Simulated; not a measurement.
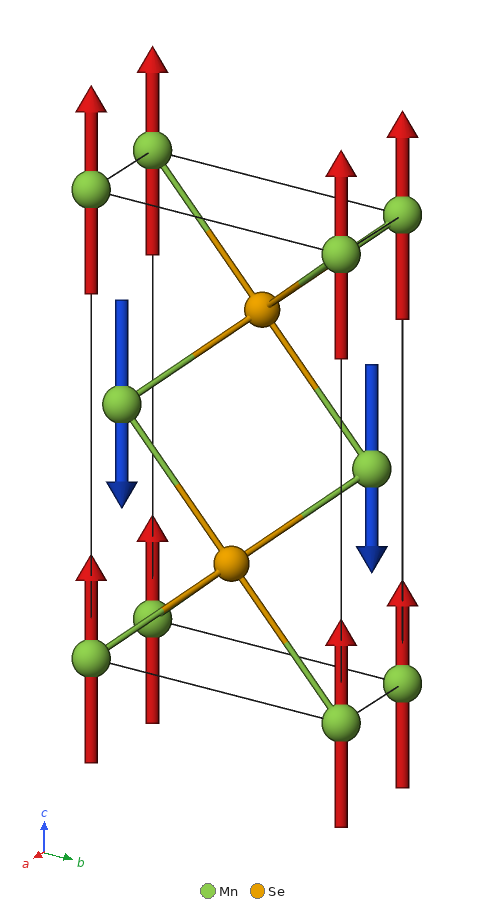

We look at a ball-and-stick model of the crystal slightly off an axis. The parallelepiped is the cell (the run's own, in a reduced setting). Arrows are the site magnetic moments above 0.25 μB (those induced on non-metal atoms are left out); longer means larger, and red and blue are up and down (without spin-orbit coupling the axis itself is arbitrary).

This is the state reached for MnSe. All computed values are from DFT PBE, scalar-relativistic, plane waves, PAW. Settings: plane-wave cutoff 420 eV, k-points about 0.20 Å⁻¹ apart, Gaussian smearing of 0.05 eV, collinear spins.

**Classify the order and state the moments.**

Antiferromagnetic (within this cell). Site moments: 1 Mn +4.2 μB and 1 Mn −4.2 μB. The net spin moment of the whole cell is 0.0 μB.

Source of the structure: a structure as deposited in the Crystallography Open Database. The cell was then strained or its atoms displaced on purpose. An electronic-structure calculation with the program was run on it.

A run of the PBE single point behind this (4 atoms in its input) took 18 s of wall time on 4 threads of Arm Neoverse V2, with a peak memory of 0.9 GiB. The host was shared with other jobs. The program was a development build.
